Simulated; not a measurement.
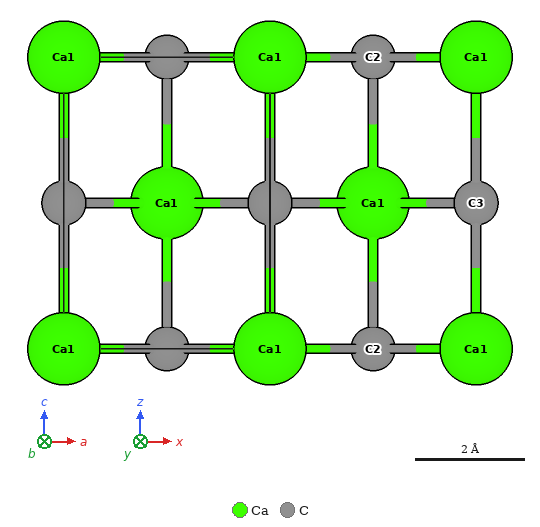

Energy scan for solid CaC2 (Immm), in which the ratio of the cell's length along z to its lengths across, counted as 1 for the reference, is changed at fixed volume (a c/a path), with the atoms kept at their fractional coordinates. x, y and z are the Cartesian axes of the input. The picture shows the reference cell. The picture is a ball-and-stick view of the conventional cell (2 times the calculation's cell), repeated 2 × 1 × 1 with one cell outlined, seen along the b axis. Lengths and directions refer to the drawn axes.

These are results of DFT r2SCAN, scalar-relativistic, plane waves, PAW, not measurements. Set-up: plane-wave cutoff 500 eV; k-point mesh 8 × 8 × 8; occupations gaussian; smearing width 0.05 eV; no spin polarisation. Energies (free energies at the smearing named) are counted from the cell as listed in its source, which wasn't relaxed.

Input file:
```yaml
crystal:
  lattice:
    - [-1.894876555, 2.44326123, 2.68013118]
    - [1.894876555, -2.44326123, 2.68013118]
    - [1.894876555, 2.44326123, -2.68013118]
  atoms:
    - { symbol: Ca, position: [0.0, 0.0, 0.0] }
    - { symbol: C, position: [0.37123907, 0.5, 0.87123907] }
    - { symbol: C, position: [0.62876093, 0.5, 0.12876093] }
basis:
  ecutwfc: 500
kpoints:
  mp_grid: { grid: [8, 8, 8] }
hamiltonian:
  xc: r2scan
scf:
  occupations: { method: gaussian, width: 0.05 }
output:
  forces: true
  stress: true
  eigenvalues: true
```

> Predict the energy profile (the relative ratio: 0.85, 0.92, 1.00, 1.10, 1.20).

```csv
axial ratio over its reference value,energy change (meV/atom)
0.85,178.5
0.92,48.1
1.00,0.0
1.10,42.2
1.20,164.8
```

Of the computed points the lowest is at the relative ratio 1.00, 0.0 meV/atom. The unrelaxed reference is under a pressure of −1.6 GPa. The distortion keeps the space group Immm. At the relative ratio 1.20 the cell of the drawing goes a 3.790 → 3.566 Å, b 4.887 → 4.598 Å, c 5.360 → 6.053 Å.

Timing: 5 of the runs behind this (r2SCAN single point; inputs of 3 atoms) took 7.3 to 7.9 s of wall time each (median 7.8 s), on one thread (processor not recorded). The program was a development build.
